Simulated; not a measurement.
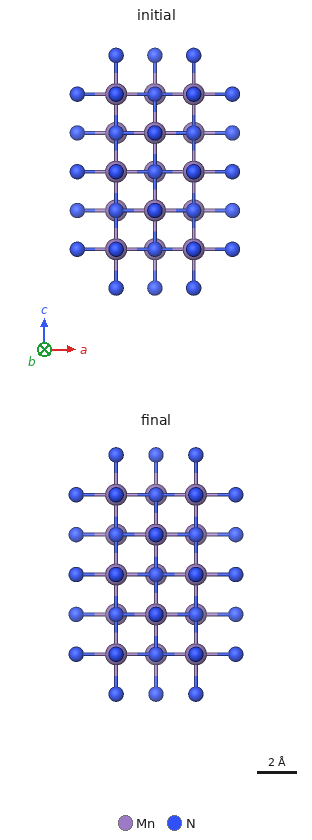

The structure of a crystal of MnN (a generated structure, set up in Fm-3m) (coarse preliminary run) before (top) and after (bottom) a relaxation, at one scale.

The picture is a ball-and-stick view of the conventional cell (4 times the calculation's cell), repeated 1 × 1 × 2 with one cell outlined, seen along the b axis. Lengths and directions refer to the drawn axes.

Case: Hf → Mn on all its sites, cell and atoms relaxed.

All numbers below come from an electronic-structure code, DFT r2SCAN, scalar-relativistic, plane waves, PAW. (plane-wave cutoff 500 eV; k-point mesh 8 × 8 × 8; occupations gaussian; smearing width 0.1 eV; collinear spin; cell and atoms relaxed; force threshold 0.05 eV/Å; at most 60 steps)

Q: What changed between the two?

A: No atom moves by more than 0.005 Å relative to the cell. Cell: a = b = c 4.080 → 4.195 Å (+2.8 %). Volume +8.7 %. Some distances before and after: Mn–N 2.040 → 2.097 Å. The space group stays Fm-3m (No. 225). After 2 accepted moves (3 points after the start) the energy has fallen by 80.8 meV per cell of the calculation. All forces vanish by symmetry, so only the cell relaxes. The pressure goes from 17.79 to 0.10 GPa. The SCF was repeated once at an unchanged geometry on a basis and grid sized afresh for the cell, which shifted the energy by 1.6 meV per cell of the calculation at most. The run took 8.1 s on 1 thread of Oxide Virtual Turin-like Processor (Zen 5), with other jobs on the host, peak memory 0.42 GiB.
